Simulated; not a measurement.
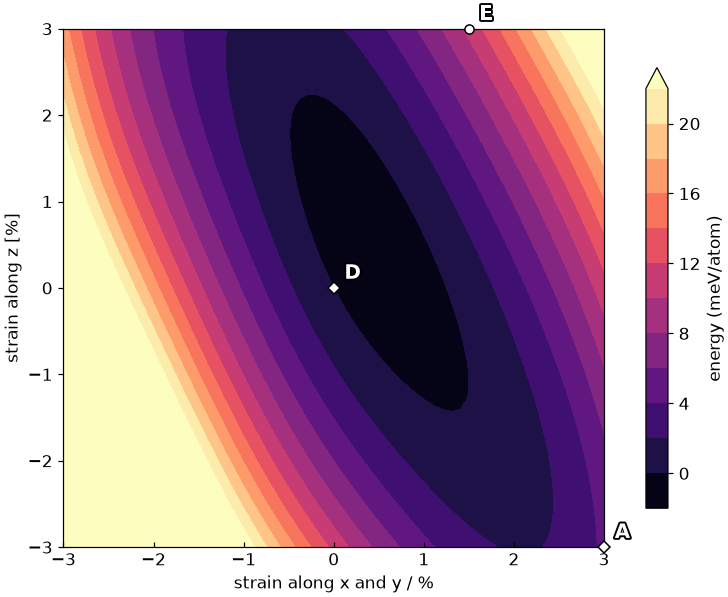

Ag (Fm-3m, No. 225; 1 atom in the cell). 
- The cell is strained homogeneously, by one strain along x and y and another along z, with fractional coordinates fixed (x, y and z along the cube axes).
- First axis: strain along x and y. Second axis: strain along z.
- Grid: 5 × 5 points.
- Points are written as (first, second).
- All energies are given in meV/atom relative to the unstrained cell.
- The reference cell is the one listed in the database, not relaxed at this level.
- Method: DFT r2SCAN, scalar-relativistic, plane waves, PAW. Settings: cutoff 500 eV, k-mesh 20×20×20, gaussian smearing 0.15 eV, no spin polarisation.

The picture shows filled contours, one colour for all values above the top of the scale, lettered points. Between grid points the surface is interpolated.

> Is D the lowest point of the computed grid?

No. D lies 0.7 meV/atom above the lowest grid point, which is at (0.0 %, 1.5 %).

> Rank the lettered points by energy, lowest first.

D (0.0 meV/atom), A (4.4 meV/atom), E (10.6 meV/atom).
